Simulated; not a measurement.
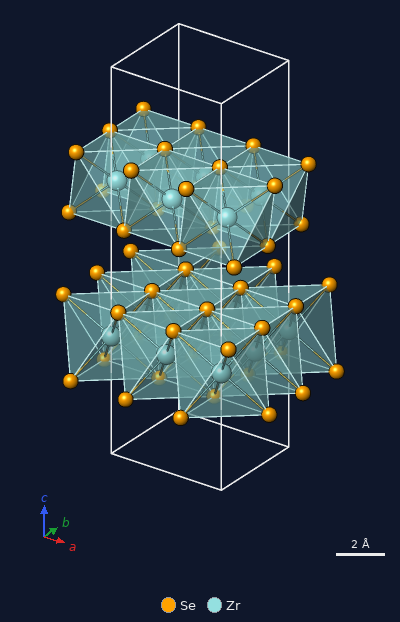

Fig. 1: The structure (polyhedral view of the 2 × 2 repeat of the cell, with the vacuum cut short, seen slightly off an axis; polyhedra are completed across the faces of the cell). An atom can appear more than once, as a periodic image.

Run report: ZrSe2, single-point calculation

ZrSe2 (slab, 6 atoms in the cell), computed with DFT PBE+D3(BJ), scalar-relativistic, plane waves, PAW, PAW set soft_1, no spin polarisation.

The structure derives from an entry of the Crystallography Open Database.

**Log**
```
Engine: dft, aarch64-unknown-linux-gnu
Pseudopotentials: kind: paw
Pseudopotential: Se, paw, valence charge 16, recommended cutoff 420 eV (normal), [file]
Pseudopotential: Zr, paw, valence charge 12, recommended cutoff 420 eV (normal), [file]
Functional definition: PBE
  parameter kappa = 0.804
  parameter beta = 0.06672455060314922
  exchange = pbe_x(kappa = kappa, mu = beta*pi^2/3)
  correlation = pbe_c(beta = beta)
Crystal: 6 atoms, lattice volume = 291.482 Å³
Basis set: ecut = 420 eV, 5719 PW (Γ), exchange–correlation on 54×54×320 points (8 copies of the dense FFT grid, shifted against one another)
Bands: 53, of which v1, the nominal top of the filled ones, is band 44 counted from 1 (43 counted from 0)
Symmetry: 1 space group operations
k-points: 41 of 81 (time reversal used)
Non-local potential: Se, projectors of the file, l = 0: 2, l = 1: 2, l = 2: 3, l = 3: 1
Non-local potential: Zr, projectors of the file, l = 0: 3, l = 1: 2, l = 2: 2, l = 3: 1
PAW form: soft (Blöchl's): semilocal exchange-correlation on the pseudo side does not see the compensation charge
PAW one-centre angular grid: Se, 590 points (default); XC on 64 Gauss nodes
PAW one-centre angular grid: Zr, 590 points (default); XC on 64 Gauss nodes
Initial density: superposition of atomic densities (neutral atoms: chi_scale 0, normalization atom)
Initial wavefunctions: pseudopotential atomic-orbital guess
Functional: x = pbe(κ = 0.804, μ = 0.2195149727645171), c = pbe(β = 0.06672455060314922)
SCF iter   1: F=—  HF=-30254.978148 eV  |F-HF|=—  |Δ(HF+E_count)|=         —  Δρ=2.73e-2  dr2=3.30e0  ethr=3.10e-3  p=-0.000 e·Å  D=-2.46e-6 V/Å  ΔV_dip=0.00 eV  dr2_dipole=9.22e-11  V_vac-E_F(+/−)=6.57/6.57 eV  ⟨swp⟩=7.3  Hψ=8154  notcnv=0
efield: sawtooth ramp at fractional position 0.8734 (placed from the atoms, in the widest stretch of the axis that holds none; the zero of the levels goes with the place), width 0.0400; the density the first Hamiltonian is built on has a dipole p = -0.000 e·Å; the dipole correction subtracts the counter field D = -2.46e-6 V/Å, which shifts the + side's vacuum level by +0.00 eV against the − side's; the planar-averaged density in the ramp window peaks in size at 1.0e-5 e/Å³
preconditioner: auto → Resta (q_TF=auto, 2.235 Å⁻¹)  ε∞=3.3  [insulator: Δε(μ)=0.858 eV  Ē_g=8.177 eV  σ=0.050 eV  W_gap=1.00  n_scr=70 (ndim 8)  ℏωp=12.3 eV  f_vac=0.462  D(μ)=0.00/eV (n_scr^D=0)  ε∞_Penn≈3.3  vacuum switching on, ρ_ref=4.8e-3 e/Å³]
SCF iter   2: F=—  HF=-30254.171003 eV  |F-HF|=—  |Δ(HF+E_count)|=   8.07e-1  Δρ=1.20e-2  dr2=6.65e-1  ethr=3.10e-3  p=-0.000 e·Å  D=-1.18e-5 V/Å  ΔV_dip=0.00 eV  dr2_dipole=4.91e-11  V_vac-E_F(+/−)=6.22/6.22 eV  ⟨swp⟩=3.0  Hψ=3492  notcnv=0  defer=117
SCF iter   3: F=—  HF=-30254.069607 eV  |F-HF|=—  |Δ(HF+E_count)|=   1.01e-1  Δρ=6.16e-3  dr2=1.27e-1  ethr=7.56e-4  p=-0.000 e·Å  D=-1.83e-5 V/Å  ΔV_dip=0.00 eV  dr2_dipole=8.04e-9  V_vac-E_F(+/−)=5.71/5.71 eV  ⟨swp⟩=2.1  Hψ=2919  notcnv=0  defer=117
SCF iter   4: F=—  HF=-30254.060931 eV  |F-HF|=—  |Δ(HF+E_count)|=   8.68e-3  Δρ=1.70e-3  dr2=9.82e-3  ethr=1.44e-4  p=0.000 e·Å  D=4.80e-6 V/Å  ΔV_dip=-0.00 eV  dr2_dipole=1.01e-8  V_vac-E_F(+/−)=5.53/5.53 eV  ⟨swp⟩=2.2  Hψ=2996  notcnv=0  defer=117
SCF iter   5: F=—  HF=-30254.063879 eV  |F-HF|=—  |Δ(HF+E_count)|=   2.95e-3  Δρ=4.58e-4  dr2=3.36e-3  ethr=1.12e-5  p=-0.000 e·Å  D=-3.37e-5 V/Å  ΔV_dip=0.00 eV  dr2_dipole=1.24e-7  V_vac-E_F(+/−)=5.39/5.39 eV  ⟨swp⟩=2.0  Hψ=2640  notcnv=0  defer=117
SCF iter   6: F=—  HF=-30254.063849 eV  |F-HF|=—  |Δ(HF+E_count)|=   2.98e-5  Δρ=2.83e-4  dr2=1.07e-3  ethr=3.81e-6  p=0.000 e·Å  D=1.94e-5 V/Å  ΔV_dip=-0.00 eV  dr2_dipole=6.17e-8  V_vac-E_F(+/−)=5.41/5.41 eV  ⟨swp⟩=2.0  Hψ=2494  notcnv=0  defer=117
SCF iter   7: F=—  HF=-30254.063920 eV  |F-HF|=—  |Δ(HF+E_count)|=   7.09e-5  Δρ=9.31e-5  dr2=8.05e-5  ethr=1.22e-6  p=-0.000 e·Å  D=-1.07e-5 V/Å  ΔV_dip=0.00 eV  dr2_dipole=1.45e-8  V_vac-E_F(+/−)=5.39/5.39 eV  ⟨swp⟩=2.0  Hψ=2670  notcnv=0  defer=117
SCF iter   8: F=—  HF=-30254.063995 eV  |F-HF|=—  |Δ(HF+E_count)|=   7.49e-5  Δρ=5.20e-5  dr2=2.20e-5  ethr=9.15e-8  p=0.000 e·Å  D=1.57e-5 V/Å  ΔV_dip=-0.00 eV  dr2_dipole=3.73e-8  V_vac-E_F(+/−)=5.38/5.38 eV  ⟨swp⟩=2.0  Hψ=3895  notcnv=0  defer=117
SCF iter   9: F=—  HF=-30254.063995 eV  |F-HF|=—  |Δ(HF+E_count)|=   2.48e-7  Δρ=8.86e-6  dr2=6.00e-7  ethr=2.50e-8  p=-0.000 e·Å  D=-4.71e-5 V/Å  ΔV_dip=0.00 eV  dr2_dipole=2.67e-7  V_vac-E_F(+/−)=5.38/5.38 eV  ⟨swp⟩=2.0  Hψ=2548  notcnv=0  defer=117
SCF iter  10: F=—  HF=-30254.063995 eV  |F-HF|=—  |Δ(HF+E_count)|=   5.83e-7  Δρ=8.60e-6  dr2=1.83e-6  ethr=1.14e-10  p=0.000 e·Å  D=9.77e-5 V/Å  ΔV_dip=-0.00 eV  dr2_dipole=1.22e-6  V_vac-E_F(+/−)=5.38/5.38 eV  ⟨swp⟩=19.3  Hψ=20099  notcnv=0
SCF iter  11: F=-30254.063995 eV  HF=-30254.063995 eV  |F-HF|=9.15e-9  |Δ(HF+E_count)|=   1.92e-7  Δρ=1.41e-6  dr2=1.57e-8  ethr=1.14e-10  p=0.000 e·Å  D=4.74e-6 V/Å  ΔV_dip=-0.00 eV  dr2_dipole=4.49e-9  V_vac-E_F(+/−)=5.38/5.38 eV  ⟨swp⟩=9.0  Hψ=15585  notcnv=0
SCF 1 converged in 11 iterations: F = -30254.063995 eV  dr2 = 1.57e-8
  greatest PAW one-centre occupation: 1.000 electrons in one spin orbital (limit 2), on the Se atom at site 3 (counted from 0), in its partial waves of l = 2
```

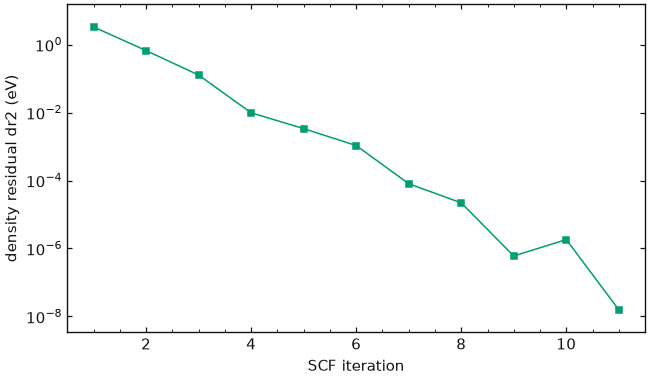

Fig. 2: Convergence of the self-consistent field: density residual dr2 against the SCF iteration. The residual comes down, with one marked jump up, by a factor of about 3, at step 10.

```
SCF converged after 11 iterations
Free energy (F): -30254.063995 eV
Harris-Foulkes:  -30254.063995 eV  (|F-HF|=9.15e-9)
Internal energy: -30254.063994 eV  (E = F + TS)
E sigma→0 (E₀):  -30254.063995 eV
Entropy (-TS):   -0.000001 eV (-0.000 meV/atom)
Fermi energy:    2.036090 eV
Dipole field:    D = -0.000070 V/Å  (p = -0.000113 e·Å, saw-weighted, corrected)
Work function:   Φ+ = 5.3769 eV   Φ− = 5.3753 eV
Levels:          The Fermi level and band energies are counted from a zero that moves with the ramp; work functions are not
--- Per-component energies (eV) ---
  E_band       = -2394.890377
  E_kinetic    = 1074.810669
  E_local      = -65345.653698  (includes V_loc(G=0)·N_el)
  E_nonlocal   = -1272.323655
  E_hartree    = 32408.550332
  E_xc         = -651.873952
  E_vxc        = -729.582418  (∫ρ·V_xc dr)
  E_paw        = -14446.608196  (= ΣΔE_a)
  E_vpaw       = -939.239477  (= ΣTr[D̂ρ^β])
  E_aug_tail   = -0.001557  (compensation charges beyond the density's cutoff)
  E_efield     = 0.000000  (sawtooth field / dipole correction)
  E_vefield    = 0.000000  (∫n·V_field dr)
  E_ewald      = 17980.938097
  E_disp       = -1.902035  (pairwise vdW)
  E_smearing   = -0.000001  (= −TS)
  E_closure    = 0.000000  (closes the sum)
  Σ components = -30254.063995   (vs F -30254.063995, Δ=0.00e0)
--- Forces (eV/Å), atoms counted from 1 ---
  atom   1  Se     0.00345457    -0.00579811     0.00043934
  atom   2  Zr    -0.00010888    -0.00061488     0.05295941
  atom   3  Se     0.01200737    -0.02017900    -0.04192009
  atom   4  Se    -0.01147161     0.02048719     0.04197646
  atom   5  Zr    -0.00058724     0.00021386    -0.05303422
  atom   6  Se    -0.00329410     0.00589074    -0.00038178
  max |Σ_I F_I| component: 3.91e-5 eV/Å
--- Band table (eV; the first three rows and the last of 41) ---
  k-point 0: bands = ["-47.5597", "-47.5596", "-45.0351", "-45.0350", "-45.0338", "-45.0336", "-45.0310", "-45.0303", "-45.0242", "-45.0242", "-45.0228", "-45.0228", "-44.9837", "-44.9835", "-44.9835", "-44.9834", "-44.9771", "-44.9769", "-44.9767", "-44.9766", "-44.9763", "-44.9761", "-25.6059", "-25.6058", "-25.4907", "-25.4906", "-25.4893", "-25.4892", "-11.2398", "-11.1337", "-10.3632", "-10.2305", "-2.5829", "-2.0867", "-0.6490", "-0.6443", "-0.6302", "-0.6248", "0.2016", "1.1137", "1.8208", "1.8379", "1.8845", "1.9010", "2.9763", "2.9773", "2.9809", "2.9823", "3.3686", "3.7304", "6.2700", "6.2941", "6.3601"]
  k-point 1: bands = ["-47.5584", "-47.5583", "-45.0351", "-45.0349", "-45.0337", "-45.0336", "-45.0310", "-45.0302", "-45.0242", "-45.0241", "-45.0228", "-45.0227", "-44.9836", "-44.9835", "-44.9835", "-44.9832", "-44.9770", "-44.9769", "-44.9767", "-44.9765", "-44.9762", "-44.9761", "-25.6002", "-25.6002", "-25.5145", "-25.5131", "-25.4957", "-25.4945", "-11.1304", "-11.0230", "-10.3526", "-10.2261", "-2.4314", "-1.9366", "-1.0652", "-0.9120", "-0.5921", "-0.5675", "0.5779", "0.8851", "0.9685", "1.3384", "1.4310", "1.4877", "2.9944", "3.0524", "3.4110", "3.4333", "3.6469", "4.0269", "5.6290", "5.8332", "6.1977"]
  k-point 2: bands = ["-47.5550", "-47.5549", "-45.0350", "-45.0346", "-45.0337", "-45.0333", "-45.0308", "-45.0301", "-45.0241", "-45.0239", "-45.0228", "-45.0225", "-44.9834", "-44.9834", "-44.9831", "-44.9828", "-44.9769", "-44.9769", "-44.9767", "-44.9764", "-44.9761", "-44.9760", "-25.5871", "-25.5868", "-25.5734", "-25.5716", "-25.5086", "-25.5075", "-10.8454", "-10.7336", "-10.3189", "-10.2095", "-2.0744", "-1.6349", "-1.4982", "-1.2626", "-0.5028", "-0.4997", "-0.4688", "-0.3861", "0.7699", "0.9388", "1.0012", "1.3617", "2.6941", "2.8147", "3.9772", "4.0102", "4.0758", "4.4121", "5.3434", "5.7387", "6.1716"]
  k-point 40: bands = ["-47.5492", "-47.5491", "-45.0348", "-45.0347", "-45.0332", "-45.0330", "-45.0307", "-45.0299", "-45.0238", "-45.0237", "-45.0225", "-45.0224", "-44.9834", "-44.9832", "-44.9823", "-44.9822", "-44.9770", "-44.9768", "-44.9764", "-44.9763", "-44.9759", "-44.9757", "-25.6628", "-25.6625", "-25.5612", "-25.5608", "-25.5416", "-25.5415", "-10.4170", "-10.2944", "-10.1425", "-10.0597", "-2.3391", "-2.2206", "-1.6764", "-1.4519", "-1.0038", "-0.6618", "-0.6306", "-0.4347", "0.1329", "0.2332", "0.2729", "0.6813", "2.7146", "2.9223", "4.1889", "4.3207", "4.7670", "4.8134", "5.8837", "6.1231", "6.6882"]
```

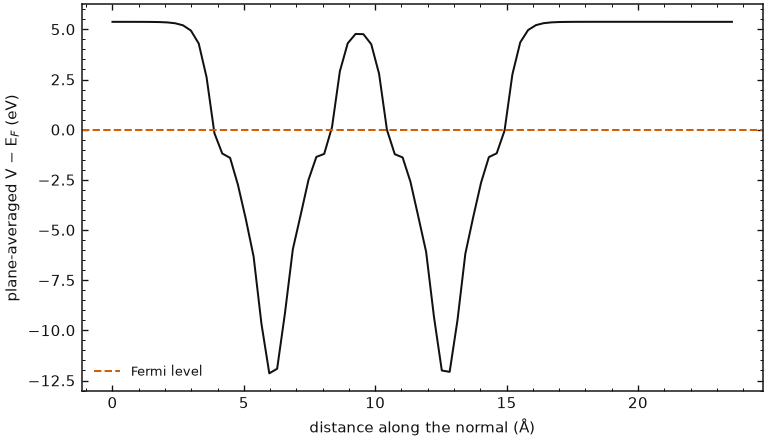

Fig. 3: Plane average of the electrostatic potential energy of an electron across the cell, from the Fermi level. The vacuum level lies 5.38 eV above the Fermi level.

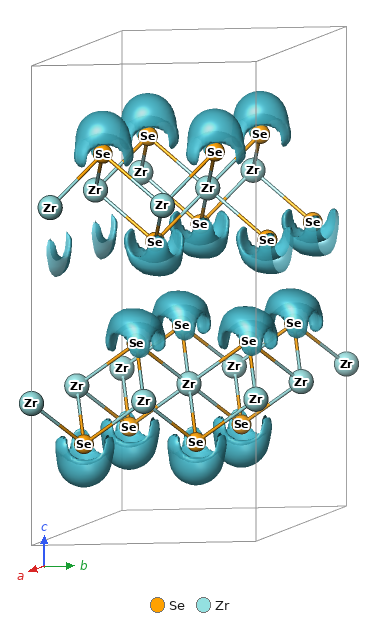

Fig. 4: Isosurface of the ELF at 0.8 (cyan), seen slightly off an axis. Core shells and regions of very low density are left out. Sticks mark near contacts. Profiles from the grid: Zr–Se (2.69 Å): the ELF is about 0.45 at the midpoint. Core electrons are frozen (PAW), so the fields are smoothed inside the atomic spheres.

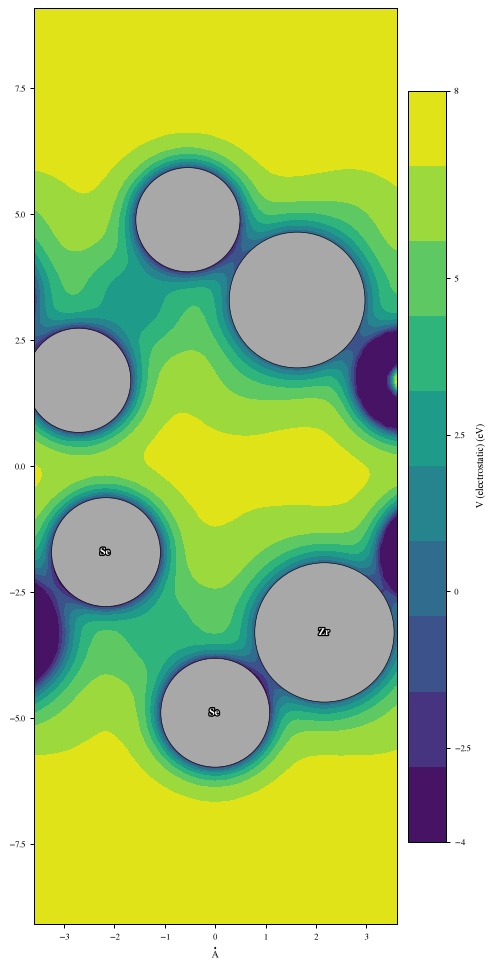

Fig. 5: Electrostatic potential energy of an electron on the (110) plane of the calculation cell, a cut from vacuum to vacuum. Grey discs, where drawn, cover atomic cores.

This output came from the following input.

**Input**
```yaml
crystal:
  lattice:
    - [3.7546299531, 0.0, 0.0]
    - [-1.8773149765, 3.2516049212, 0.0]
    - [0.0, 0.0, 23.8752162963]
  atoms:
    - { symbol: Se, position: [0.6666666667, 0.3333333333, 0.1884799679] }
    - { symbol: Zr, position: [0.0, 0.0, 0.2552355547] }
    - { symbol: Se, position: [0.3333333333, 0.6666666667, 0.3219911415] }
    - { symbol: Se, position: [0.3333333333, 0.8333333333, 0.4648170727] }
    - { symbol: Zr, position: [1.0, 1.1666666667, 0.5315726595] }
    - { symbol: Se, position: [0.6666666667, 0.5, 0.5983282463] }
basis:
  ecutwfc: 420
kpoints:
  mp_grid: { grid: [9, 9, 1] }
hamiltonian:
  xc: pbe
  pseudopotentials: { kind: paw, paw: { folder: soft_1 } }
  dispersion: d3bj
scf:
  occupations: { method: gaussian, width: 0.05 }
output:
  forces: true
  eigenvalues: true
  write_density: true
  write_potential: true
  elf: true
  volumetric_format: npy
efield:
  axis: 3
  dipole_correction: true
  ramp_width: 0.04
```

Command:
```bash
dft run input.yaml --threads 1 --pin off --max-ram 3072MiB --backend cpu --events-out ev --progress --plain --runs-dir out
```

**Key numbers**

```tsv
quantity	value
outcome	converged
electrons treated	88
free energy	−30254.0640 eV
work function, top face	5.38 eV
work function, bottom face	5.38 eV
Fermi energy	2.036 eV
gap on the k-point mesh	0.28 eV
work function (upper face)	5.38 eV
largest force (length of the vector)	0.053 eV/Å
hardware	1 thread of Arm Neoverse V2, 24 GiB of memory available, shared host
wall time	99 s
peak memory	0.7 GiB
```
